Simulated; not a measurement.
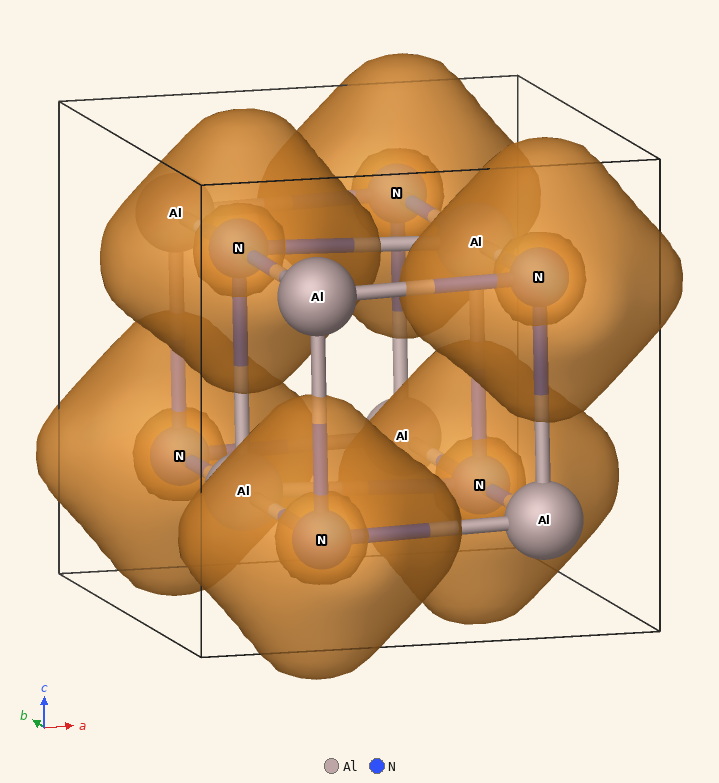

Figure 1: AlN. Isosurface of the ELF at 0.6 (orange), seen slightly off an axis. Core shells and regions of very low density are left out. Sticks mark near contacts.

Space group C2/m; a cell that goes back to a database of computed crystals (as listed there, or changed since), not necessarily the ambient phase; not relaxed (largest force 1.9 eV/Å).

Computed with DFT LDA, scalar-relativistic, plane waves, PAW.

In a PAW calculation such maps are meaningful between the atoms, not at the nuclei.

Input file:

```
crystal:
  lattice:
    - [0.0, -2.0055201245, -2.0055201245]
    - [0.0, 2.0055201245, -2.0055201245]
    - [4.0110402489, 0.0, 0.0]
  atoms:
    - { symbol: Al, position: [0.5028305949, 0.4971694051, 0.0002215185] }
    - { symbol: Al, position: [-0.0028305949, 0.0028305949, 0.4997784815] }
    - { symbol: "N", position: [0.5133132546, 0.4866867454, 0.4852407365] }
    - { symbol: "N", position: [-0.0133132546, 1.0133132546, 0.0147592635] }
basis:
  ecutwfc: 520.0
kpoints:
  mp_grid: { grid: [8, 8, 6] }
hamiltonian:
  xc: lda
scf:
  occupations: { method: gaussian, width: 0.05 }
output:
  forces: true
  stress: true
  eigenvalues: true
  write_density: true
  write_potential: true
  elf: true
  volumetric_format: npy
```

Launched as:

```sh
dft run input.yaml --threads 1 --pin off --max-ram 2048MiB --backend cpu --events-out ev --progress --plain --runs-dir out
```

Below, planes, directions and counts refer to the conventional cell (a = 4.01 Å, b = 4.01 Å, c = 4.01 Å, α = 90.00°, β = 90.00°, γ = 90.00°).

Q: Where are the electrons localised?

A: The surface consists of four regions on N in which the atom's valence shell and bonds are merged, counted in one cell of 8 atoms. Regions shared between cells count once. Along the contacts the grid gives the following. Al–N (1.94 Å): the ELF peaks at about 0.85 in the valence shell of N, 0.8 Å from its nucleus, and is about 0.80 at the midpoint. Al–N (2.01 Å): the ELF peaks at about 0.85 in the valence shell of N, 0.8 Å from its nucleus, and is about 0.80 at the midpoint.

Q: Does the calculation make it a metal, or give it a gap?

A: It is gapped, with a Kohn–Sham gap of 4.6 eV on the k-point mesh, an upper bound to the gap of this method.

The LDA single point behind this (4 atoms in its input) took 8.5 s (wall time) on one thread of Arm Neoverse N1, with a peak memory of 0.37 GiB. The host was shared, and the program was a development build.
